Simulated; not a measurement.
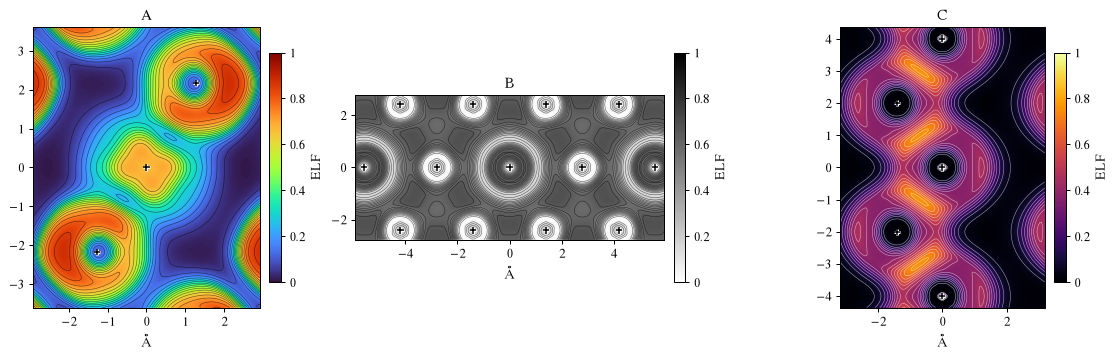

The electron localisation function of 3 systems, each on a plane through atoms (crosses mark nuclei in the plane).

Computed with an electronic-structure code, DFT PBEsol, scalar-relativistic, plane waves, PAW.

System 1: Ge, the (101) plane of the conventional cell. Space group Fd-3m.

System 2: TiAl3, the (111) plane of the conventional cell. Space group Pm-3m; a cell that goes back to a database of computed crystals (as listed there, or changed since), not necessarily the ambient phase; computed without spin polarisation.

System 3: PtSe2, the (110) plane of the conventional cell. Space group P-3m1; changed on purpose from its base cell (volume × 1.06, shape and atoms relaxed).

```yaml
crystal:
  lattice:
    - [3.76186, 0.00000, 0.00000]
    - [-1.88093, 3.25787, 0.00000]
    - [0.00000, 0.00000, 5.15199]
  atoms:
    - { symbol: Pt, position: [0.00000, 0.00000, 0.00000] }
    - { symbol: Se, position: [0.33333, 0.66667, 0.24715] }
    - { symbol: Se, position: [0.66667, 0.33333, 0.75285] }
```

**Match each panel to its system.**

Panel A is system 3, PtSe2: the plane holds Pt and Se. Pt–Se (2.52 Å): the ELF is about 0.50 at the midpoint. Panel B is system 2, TiAl3: the plane holds Ti and Al. Ti–Al (2.79 Å): the ELF is about 0.35 at the midpoint. Panel C is system 1, Ge: the plane holds Ge. Ge–Ge (2.46 Å): the ELF peaks at about 0.75 between the atoms.

Wall-clock times: PBEsol single point (2 runs, 2 to 4 atoms), 33 to 51 s each; PBEsol fixed-volume relaxation (3 atoms), 91 s. They ran on one thread of Arm Neoverse V2 or Intel Xeon Platinum 8259CL (Skylake/Cascade Lake). Launch command: `dft run input.yaml --threads 1 --pin off --max-ram 2560MiB --backend cpu --events-out ev --progress --plain --runs-dir out`. This isn't a like-for-like benchmark. The hosts were shared with other jobs. The program was a development build.
